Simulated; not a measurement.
LiF: several calculations on one system

**1. A change**

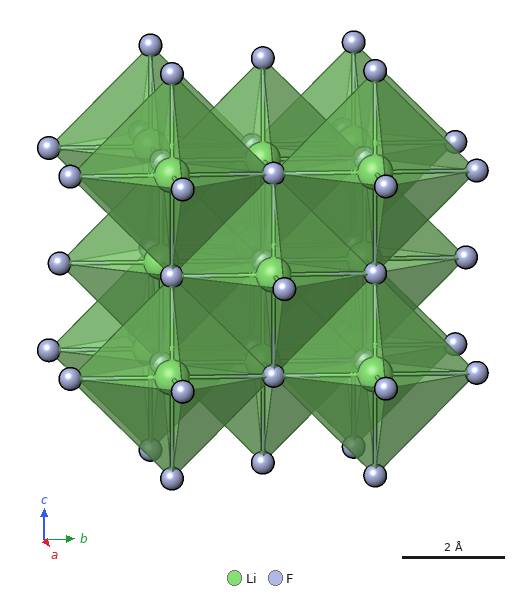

Reference structure: a symmetric starting cell of LiF. A polyhedral model of the conventional cell (4 times the calculation's cell), seen from a free direction. Lengths and directions refer to the drawn axes.

Method: DFT PBEsol, scalar-relativistic, plane waves, PAW. Set-up: plane-wave cutoff 420 eV; k-point mesh 10 × 10 × 10; occupations gaussian; smearing width 0.02 eV; no spin polarisation.

Change: Atoms are displaced by 0.11 Å: F 0.11 Å along −b, Li 0.11 Å along +b. No relaxation follows. The starting cell wasn't computed here and needn't be at equilibrium, so pressure and forces aren't due to the change alone.

> What is the effect?

Some distances before and after: F–Li 2.014 → 1.789 to 2.239 Å. The space group (tolerance 0.01 Å) goes from Fm-3m (No. 225) to I4mm (No. 107). The pressure is 1.1 GPa (not all of it need come from the change, since the unchanged cell can be under pressure at this level too). The principal stresses (compression positive) are 6.3 GPa along b and −1.4 GPa across it. The largest forces, 0.54 eV/Å, act on Li and F; on the Li atom it points along −b. The forces point straight back along the displacements (cosine −1.00).

The changed structure in the same view:

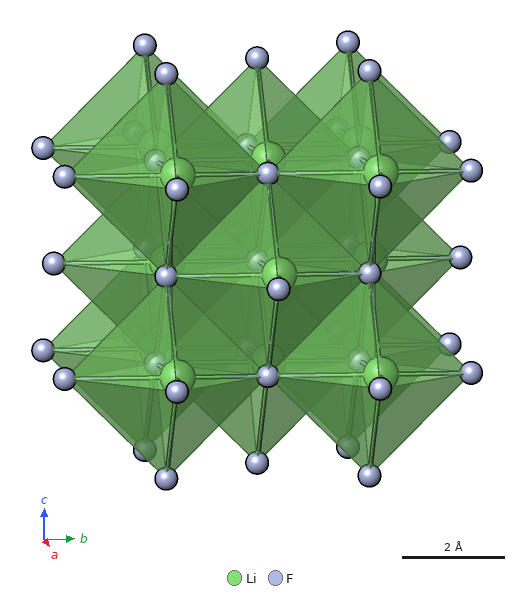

**2. A change**

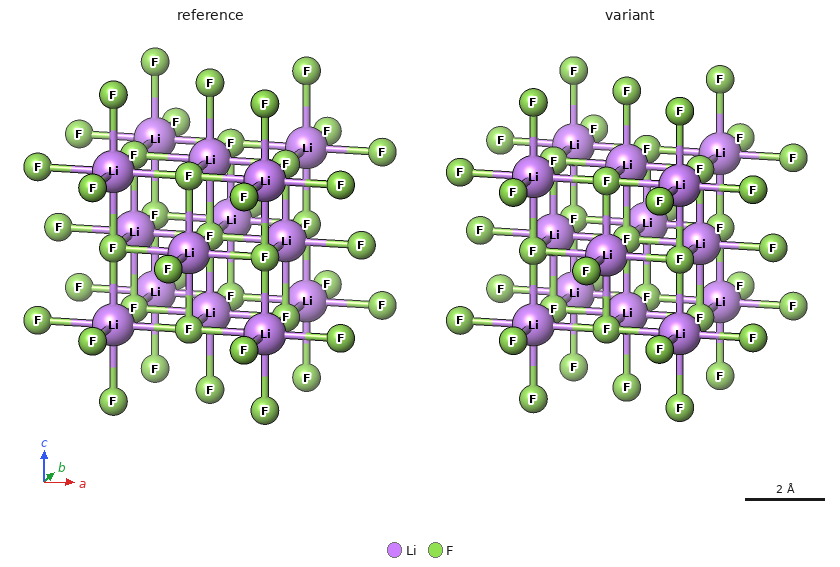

Left: a symmetric starting cell of LiF. Right: the same structure after one change, at the same scale. Style: ball-and-stick. Shown: the conventional cell (4 times the calculation's cell), slightly off an axis. Lengths and directions refer to the drawn axes.

Method: DFT PBEsol, scalar-relativistic, plane waves, PAW. Set-up: plane-wave cutoff 420 eV; k-point mesh 10 × 10 × 10; occupations gaussian; smearing width 0.02 eV; no spin polarisation.

Which change leads from the left to the right?

Answer. All lengths are scaled by −3.3 % (volume −9.7 %), the atoms keeping their fractional coordinates. No relaxation follows. The starting cell wasn't computed here and needn't be at equilibrium, so pressure and forces aren't due to the change alone.

And its effect?

Answer. The pressure is 7.5 GPa (not all of it need come from the change, since the unchanged cell can be under pressure at this level too). All forces vanish by symmetry. Near-neighbour distances before and after: F–Li 2.014 → 1.947 Å. The space group stays Fm-3m (No. 225).

**3. Distortion**

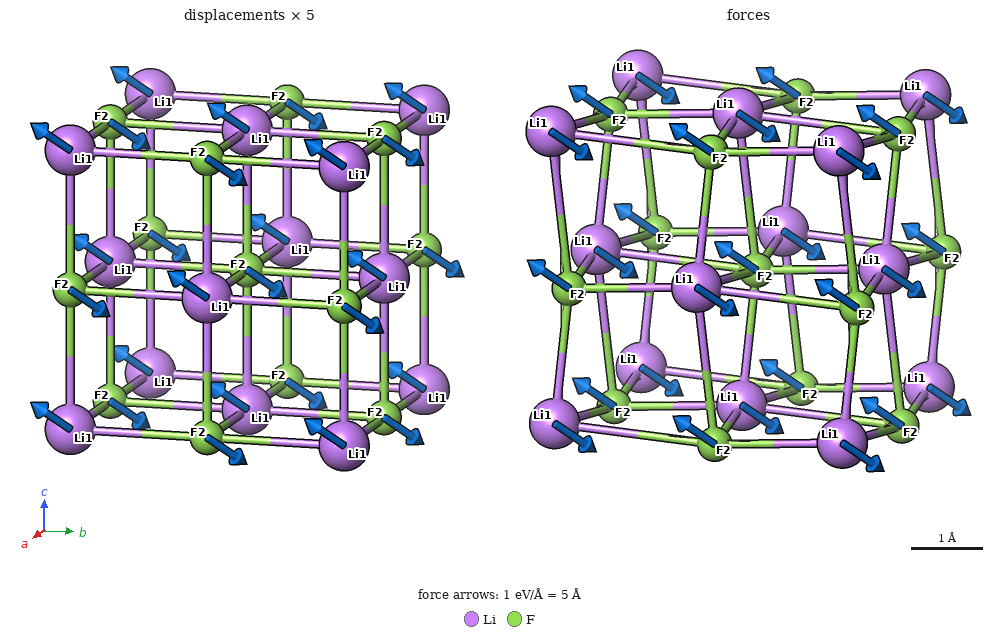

Left: a symmetric starting cell of LiF, with blue arrows for the displacements applied to it (without the part that the change of the cell carries along). Right: the displaced structure with the computed forces. Besides, the cell is strained by +6.8 % along [1 −1 1] and +3.8 % across it (volume +15.1 %). A ball-and-stick model of the conventional cell (4 times the calculation's cell), seen slightly off an axis. Lengths and directions refer to the drawn axes.

Theory: DFT PBEsol, scalar-relativistic, plane waves, PAW. Set-up: plane-wave cutoff 420 eV; k-point mesh 10 × 10 × 10; occupations gaussian; smearing width 0.02 eV; no spin polarisation.

> Where do the forces point?

Atoms are displaced by 0.16 Å relative to the cell: F2 0.16 Å along [−1 1 −1], Li1 0.16 Å along [1 −1 1]. No relaxation follows. The starting cell wasn't computed here and needn't be at equilibrium, so pressure and forces aren't due to the change alone. Among the bonded contacts that change: F–Li 2.014 → 1.940 to 2.314 Å. The space group (tolerance 0.01 Å) goes from Fm-3m (No. 225) to R3m (No. 160). The pressure is −5.6 GPa (not all of it need come from the change, since the unchanged cell can be under pressure at this level too). The principal stresses (compression positive) are −7.2 GPa along [1 −1 1] and −4.8 GPa across it. The largest forces, 0.17 eV/Å, act on Li1 and F2; on Li1 it points along [−1 1 −1]. The forces point straight back along the displacements (cosine −1.00).

Run times: 3 timed runs behind this (PBEsol single point; inputs of 2 atoms) took 0.39 to 1 s of wall time each, on one thread (processor not recorded). Launch command: `dft run input.yaml --threads 1 --pin off --max-ram 1331MiB --backend cpu --events-out ev --progress --plain --runs-dir out`. The program was a development build.
